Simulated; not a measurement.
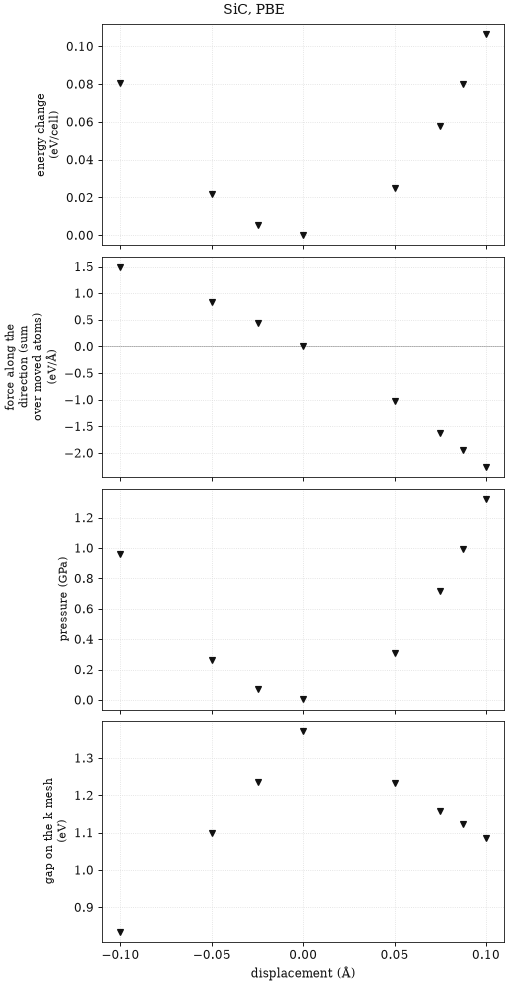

The figure shows the energy change, force along the direction (sum over moved atoms), pressure and gap on the k mesh against displacement for SiC, space group F-43m (No. 216).

Structure:
```
CELL_PARAMETERS angstrom
0.00000 2.18986 2.18986
2.18986 0.00000 2.18986
2.18986 2.18986 0.00000
ATOMIC_POSITIONS crystal
Si 0.00000 0.00000 0.00000
C 0.75000 0.75000 0.75000
```

Method: all atoms of one element of a crystal moved along a line, all else fixed, by plane-wave density functional theory with PAW datasets, free energies less that of the undisturbed cell, pressure positive in compression; scalar-relativistic. Level: PBE, no spin polarisation.

```json
{"setting": "wave cutoff", "value": "420 eV"}
{"setting": "k mesh", "value": "10×10×10"}
{"setting": "occupations", "value": "Gaussian"}
{"setting": "smearing width", "value": "0.05 eV"}
{"setting": "k shift", "value": "(0, 0, 0) (mesh steps)"}
{"setting": "start", "value": "relaxed"}
{"setting": "moved element", "value": "Si"}
{"setting": "direction", "value": "(-0.5774, -0.5774, -0.5774) (Cartesian unit vector)"}
```

The points at displacement −0.0750 Å and 0.0250 Å are left out of the plot. What values does the calculation give there?

```csv
displacement (Å),energy change (eV/cell),force along the direction (sum over moved atoms) (eV/Å),pressure (GPa),gap on the k mesh (eV)
-0.0750,0.0471,1.19,0.563,0.966
0.0250,0.0060,-0.49,0.076,1.303
```

Run times: 10 of the runs behind this (PBE single point; inputs of 2 atoms) took 0.98 to 2.9 s of wall time each (median 2 s), on one thread of Arm Neoverse V2. Launch command: `dft run input.yaml --threads 1 --pin off --max-ram 2560MiB --backend cpu --events-out ev --progress --plain --runs-dir out`. The hosts were shared with other jobs. The program was a development build.
